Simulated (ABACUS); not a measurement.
## A series of single points on Ag

System: Ag (1 atom in the cell).
Method: Kohn-Sham DFT of a periodic cell, PBE, PseudoDojo NC SR 0.5 PBE standard, no spin polarisation (ABACUS 3.10.1).

The 7 runs differ only in the geometry, by an even scaling of the cell at fixed fractional positions. The structure derives from an entry of the Crystallography Open Database.

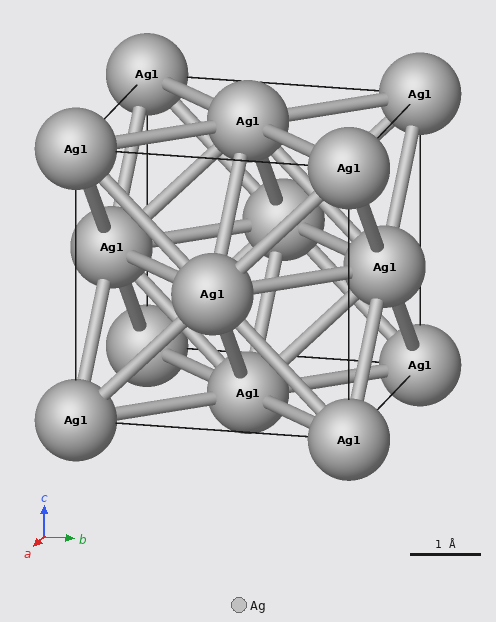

Figure 1. The structure of run 4 (ball-and-stick view of the cell 4 times as large as that of the calculation, set on its symmetry axes, seen slightly off an axis; atoms are numbered from 1 in the order of the input).

### The input of run 4
```
INPUT_PARAMETERS
suffix              Ag
calculation         scf
basis_type          lcao
pseudo_dir          ./
orbital_dir         ./
symmetry            1
dft_functional      pbe
ecutwfc             100
pseudo_rcut         10
nspin               1
nbands              14
ks_solver           scalapack_gvx
smearing_method     fd
smearing_sigma      0.00367493
scf_thr             1e-07
scf_nmax            100
mixing_type         broyden
mixing_beta         0.7
cal_force           1
cal_stress          1
out_mul             1
```

### File STRU of run 4
```
ATOMIC_SPECIES
Ag 107.8682 Ag.upf

NUMERICAL_ORBITAL
Ag_confined-atom_7au_3s2p2d1f.orb

LATTICE_CONSTANT
5.4592009917

LATTICE_VECTORS
0.0000000000 0.7071067812 0.7071067812
0.7071067812 0.0000000000 0.7071067812
0.7071067812 0.7071067812 0.0000000000

ATOMIC_POSITIONS
Cartesian

Ag
0.0
1
0.0000000000 0.0000000000 0.0000000000 1 1 1
```

### File KPT of run 4
```
K_POINTS
0
Gamma
10 10 10 0 0 0
```

Command:
```bash
OMP_NUM_THREADS=1 mpirun -np 4 abacus > log
```

Lattice vectors (Å) and fractional positions of run 4:
```
   0.000000    2.042750    2.042750
   2.042750    0.000000    2.042750
   2.042750    2.042750    0.000000
Ag  0.000000  0.000000  0.000000
```

Run 6 differs from it as follows:
```diff
-5.4592009917
+5.5310408222
```

### Results, with one run withheld

```csv
run,volume per atom (Å³),"free energy per atom, from the lowest run given (meV)",pressure (GPa)
1,16.025,79.30,14.52
2,16.366,52.04,11.24
3,16.707,31.30,8.33
4,17.048,16.30,5.76
5,17.389,6.51,3.49
6,17.730,?,?
7,18.071,0.00,−0.30
```

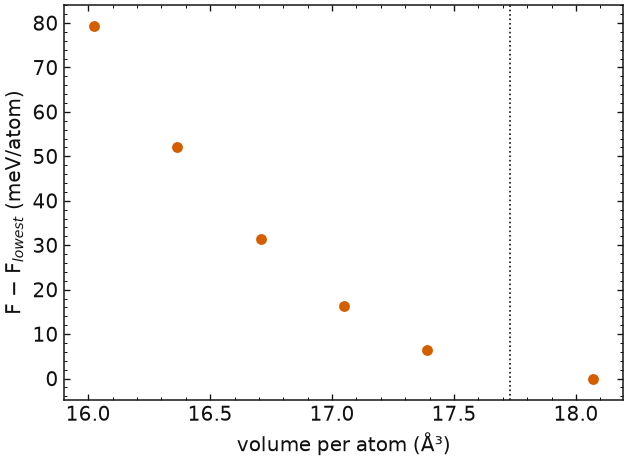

Figure 2. Free energy per atom of the runs given; the dotted line marks run 6.

Fit the runs given and predict run 6.

A cubic polynomial in V^(−2/3) (the Birch–Murnaghan form), fitted to the 6 runs given, misses them by at most 0.02 meV per atom. With x = V^(−2/3) − 0.15177 Å⁻², it reads F = 21.6 + 7046.3 x + 5.8777e+05 x² + 2.3611e+06 x³ (meV per atom). At run 6 it gives 1.22 meV per atom, and the run itself gives 1.36. The slope of the fit gives a pressure −dF/dV of 1.49 GPa there, and the run prints 1.47 GPa. The fit has its minimum at 18.010 Å³ per atom, where V d²F/dV² gives 91.1 GPa: the bulk modulus at this level, since symmetry fixes the shape and the positions.

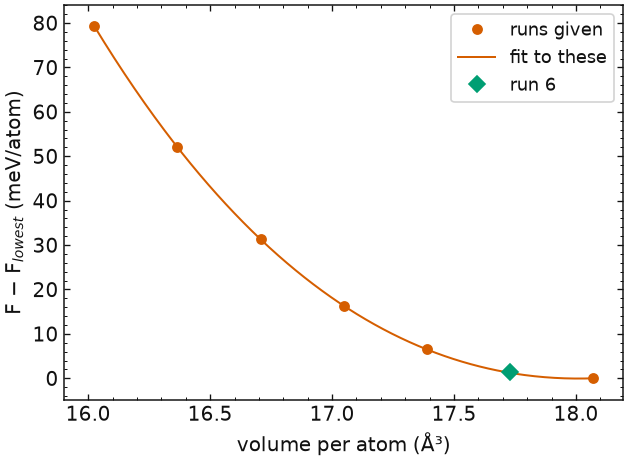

Figure 3. The fit and the withheld run.

### Some lines of the output (run 6)
```
[...]
                             Volume (A^3) = 17.73
 E_Fermi        1.2493600716         16.9984158277
 E_Fermi        1.1997703013         16.3237123885
 E_Fermi        1.2143962759         16.5227089827
 E_Fermi        1.2144655243         16.5236511551
 E_Fermi        1.2141656081         16.5195705853
 E_Fermi        1.2142555260         16.5207939815
 E_Fermi        1.2142443634         16.5206421073
 E_KS(sigma->0) -310.0344846732      -4218.2355680490
 E_Fermi        1.2142446053         16.5206453978
 final etot is -4218.2368477 eV
 EFERMI = 16.520645398 eV
 TOTAL-PRESSURE: 14.675169 KBAR
 !FINAL_ETOT_IS -4218.2368476551991989 eV
```

Notes: Points of doubt noted for this run: home made orbitals.

Time and hardware: 7 timed runs behind this (PBE equation of state) needed 3.3 to 4.2 s of wall time each (median 3.6 s), on 4 MPI ranks of Intel Xeon Platinum 8488C (Sapphire Rapids). The hosts were shared, so the times are rough.
